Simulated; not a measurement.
Input structure:

```cif
data_structure
_symmetry_space_group_name_H-M 'P 3 m 1'
_symmetry_Int_Tables_number 156
_cell_length_a 2.4650
_cell_length_b 2.4650
_cell_length_c 29.1076
_cell_angle_alpha 90.000
_cell_angle_beta 90.000
_cell_angle_gamma 120.000
_cell_volume 153.17
loop_
_atom_site_label
_atom_site_type_symbol
_atom_site_symmetry_multiplicity
_atom_site_Wyckoff_symbol
_atom_site_fract_x
_atom_site_fract_y
_atom_site_fract_z
_atom_site_occupancy
C1 C 1 a 0.00000 0.00000 0.26947 1
C2 C 1 c 0.66667 0.33333 0.26947 1
C3 C 1 a 0.00000 0.00000 0.38522 1
C4 C 1 b 0.33333 0.66667 0.38522 1
C5 C 1 a 0.00000 0.00000 0.50085 1
C6 C 1 c 0.66667 0.33333 0.50083 1
C7 C 1 a 0.00000 0.00000 0.61732 1
C8 C 1 b 0.33333 0.66667 0.61733 1
N1 N 1 c 0.66667 0.33333 0.73053 1
```

Give a crystallographic description of this input.

This is C8N. With Z = 1, the cell contains 8 C, 1 N. The C atoms are each bonded to three C in a trigonal planar arrangement at 1.42 Å. The contacts within bonding distance build C layers parallel to (001); N atoms get no bond from the drawing's distance rule.

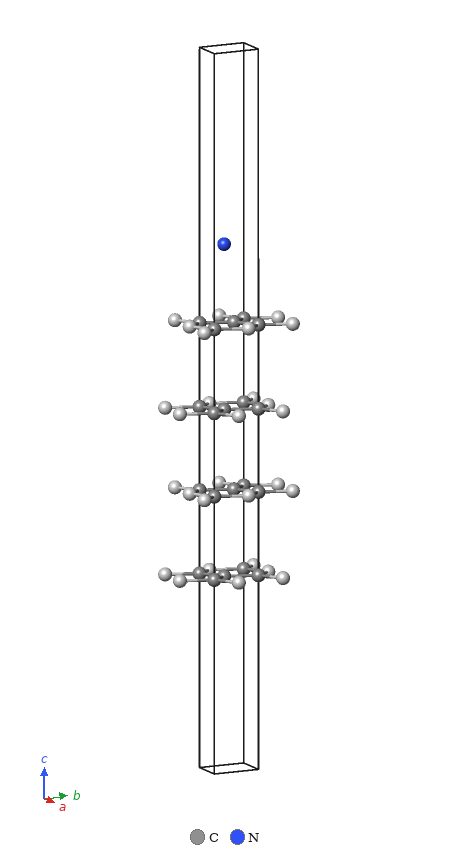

Ball-and-stick model, viewed slightly off an axis. The lines enclose the simulation cell; boundary atoms appear with their images. Atoms just outside the outline that bond to atoms inside are added, in fainter colours.

Starting structure: a structure based on an entry of the Crystallography Open Database, from which, or from its relaxed cell, a slab was cut and an adsorbate added. The atoms were relaxed in a fixed cell with the program, DFT PBE+D3(BJ), scalar-relativistic, plane waves, PAW, but for four held in place.

The PBE+D3(BJ) relaxation behind this (9 atoms in its input) took 35 s of wall time on 2 threads of AMD EPYC 9R45 (Zen 5), with a peak memory of 0.47 GiB. Command: `dft run input.yaml --threads 2 --pin off --max-ram 5120MiB --backend cpu --events-out ev --progress --plain --runs-dir out`. The host was shared, and the program was a development build.
